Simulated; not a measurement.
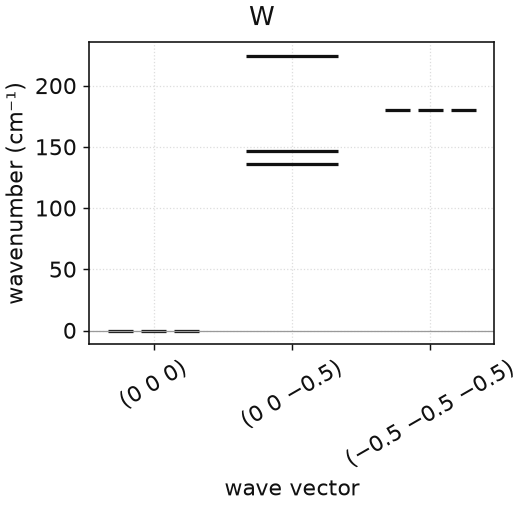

Method: harmonic phonon frequencies at the irreducible points of a q mesh with atoms at rest in the given cell, q in fractions of the reciprocal cell vectors, no long-range term at q = 0, imaginary frequencies are negative, the first points where there are many; plane waves with PAW datasets. Level: PBE, no spin polarisation.

- wave cutoff: 420 eV
- k mesh: 20×20×20
- occupations: Fermi–Dirac
- smearing width: 0.15 eV
- volume relative to the relaxed cell: 0.98
- phonon method: linear response
- q mesh: 2×2×2

Starting cell:
```yaml
crystal:
  lattice:
    - [-1.58120, 1.58120, 1.58120]
    - [1.58120, -1.58120, 1.58120]
    - [1.58120, 1.58120, -1.58120]
  atoms:
    - { symbol: W, position: [0.00000, 0.00000, 0.00000] }
```

Figure. Phonon frequencies at several wave vectors (in fractions of the reciprocal vectors of the given cell) for W, space group Im-3m (No. 229). Imaginary frequencies are drawn as negative.

No frequency is imaginary, so the structure is stable to these displacements at the wave vectors computed. The highest mode among the wave vectors computed lies at 224.5 cm⁻¹, at (0 0 −0.5).

Caveats: levels loosely converged; metal sensitive to the k mesh.

Input of the run:
```
crystal:
  lattice:
    - [-1.5812035007, 1.5812035007, 1.5812035007]
    - [1.5812035007, -1.5812035007, 1.5812035007]
    - [1.5812035007, 1.5812035007, -1.5812035007]
  atoms:
    - { symbol: W, position: [0.0, 0.0, 0.0] }
basis:
  ecutwfc: 420
kpoints:
  mp_grid: { grid: [20, 20, 20] }
hamiltonian:
  xc: pbe
scf:
  occupations: { method: fermi_dirac, width: 0.15 }
output:
  eigenvalues: true
phonons:
  method: dfpt
  eigenvectors: true
  qmesh: [2, 2, 2]
  temperatures: { t_max: 1000, t_step: 100 }
  qpath:
    path:
      - [[0.0, 0.0, 0.0], [0.5, -0.5, 0.5], [0.0, 0.0, 0.5], [0.0, 0.0, 0.0], [0.25, 0.25, 0.25], [0.5, -0.5, 0.5]]
      - [[0.25, 0.25, 0.25], [0.0, 0.0, 0.5]]
    npoints: 8
```

Run as:
```bash
dft run input.yaml --threads 1 --pin off --max-ram 3072MiB --backend cpu --events-out ev --progress --plain --runs-dir out
```

Cost: a run of the PBE phonon calculation behind this took 77 s (wall time) on one thread of Arm Neoverse V1, with a peak memory of 1.1 GiB. The host was shared with other jobs. The program was a development build.
